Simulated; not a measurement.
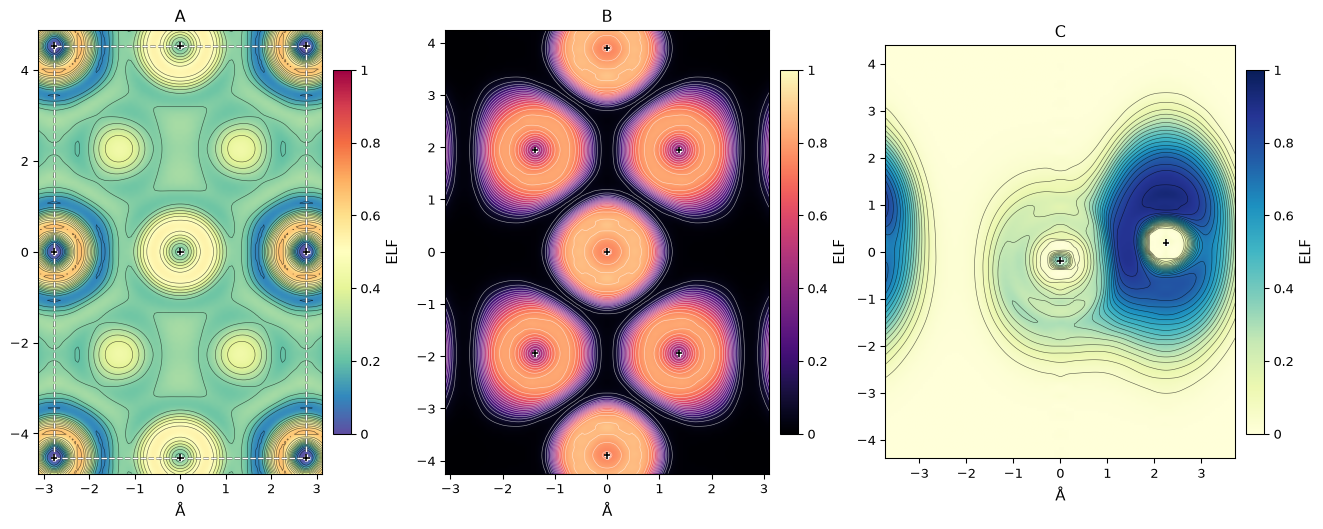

The electron localisation function of 3 systems, each on a plane through atoms (crosses mark nuclei in the plane).

Theory: DFT PBE, scalar-relativistic, plane waves, PAW.

System 1: GaP (slab), the (110) plane of the calculation cell, a cut from vacuum to vacuum. 

```cif
data_structure
_symmetry_space_group_name_H-M 'P 1'
_symmetry_Int_Tables_number 1
_cell_length_a 3.8974
_cell_length_b 3.8974
_cell_length_c 24.7471
_cell_angle_alpha 90.000
_cell_angle_beta 90.000
_cell_angle_gamma 120.000
_cell_volume 325.54
loop_
_atom_site_label
_atom_site_type_symbol
_atom_site_fract_x
_atom_site_fract_y
_atom_site_fract_z
_atom_site_occupancy
Ga1 Ga 0.33333 0.66667 0.36552 1
P1 P 0.66667 0.33333 0.38098 1
```

System 2: CaF2, the (101) plane of the conventional cell. Space group Fm-3m.

```cif
data_structure
_symmetry_space_group_name_H-M 'P 1'
_symmetry_Int_Tables_number 1
_cell_length_a 5.5104
_cell_length_b 5.5104
_cell_length_c 5.5104
_cell_angle_alpha 90.000
_cell_angle_beta 90.000
_cell_angle_gamma 90.000
_cell_volume 167.32
loop_
_atom_site_label
_atom_site_type_symbol
_atom_site_fract_x
_atom_site_fract_y
_atom_site_fract_z
_atom_site_occupancy
Ca1 Ca 0.00000 0.00000 0.00000 1
Ca2 Ca 0.50000 0.50000 0.00000 1
Ca3 Ca 0.50000 0.00000 0.50000 1
Ca4 Ca 0.00000 0.50000 0.50000 1
F1 F 0.25000 0.25000 0.25000 1
F2 F 0.75000 0.75000 0.25000 1
F3 F 0.75000 0.25000 0.75000 1
F4 F 0.25000 0.75000 0.75000 1
F5 F 0.75000 0.25000 0.25000 1
F6 F 0.25000 0.75000 0.25000 1
F7 F 0.25000 0.25000 0.75000 1
F8 F 0.75000 0.75000 0.75000 1
```

System 3: TiPd3, the (100) plane of the conventional cell. Space group P6₃/mmc; a structure from a database of computed crystals, not necessarily the ambient phase; started from the database_194 prototype, which need not be the ambient phase; computed without spin polarisation.

```
Ti Pd
1.0
     5.55168    0.00000    0.00000
    -2.77584    4.80790    0.00000
     0.00000    0.00000    9.06284
Ti Pd
4 12
Direct
  0.00000 0.00000 0.50000
  0.00000 0.00000 0.00000
  0.33333 0.66667 0.25000
  0.66667 0.33333 0.75000
  0.50000 0.50000 0.50000
  0.50000 0.00000 0.50000
  0.00000 0.50000 0.50000
  0.50000 0.50000 0.00000
  0.50000 0.00000 0.00000
  0.00000 0.50000 0.00000
  0.83362 0.16638 0.25000
  0.83362 0.66724 0.25000
  0.33276 0.16638 0.25000
  0.16638 0.83362 0.75000
  0.16638 0.33276 0.75000
  0.66724 0.83362 0.75000
```

Q: Match each panel to its system.

A: Panel A is system 3, TiPd3: the plane holds Ti and Pd. Ti–Pd (2.78 Å): the ELF is about 0.25 at the midpoint; no shared electron pair shows on this line. Panel B is system 2, CaF2: the plane holds Ca and F. Ca–F (2.39 Å): the ELF is about 0.05 at the midpoint; a closed-shell, largely ionic contact. Panel C is system 1, GaP: the plane holds Ga and P. Ga–P (2.28 Å): the ELF peaks at about 0.90 in the valence shell of P, 0.8 Å from its nucleus, and is about 0.75 at the midpoint.

Cost: 3 timed runs behind this (PBE cell relaxation; inputs of 2 to 16 atoms) took 2.6 s to 5.2 min of wall time each, on 1 to 4 threads of Arm Neoverse V1 or Intel Xeon 6975P-C (Granite Rapids). Launch command of the longest: `dft run input.yaml --threads 1 --pin off --max-ram 2560MiB --backend cpu --events-out ev --progress --plain --runs-dir out`. The hosts were shared, so the times are rough. The program was a development build.
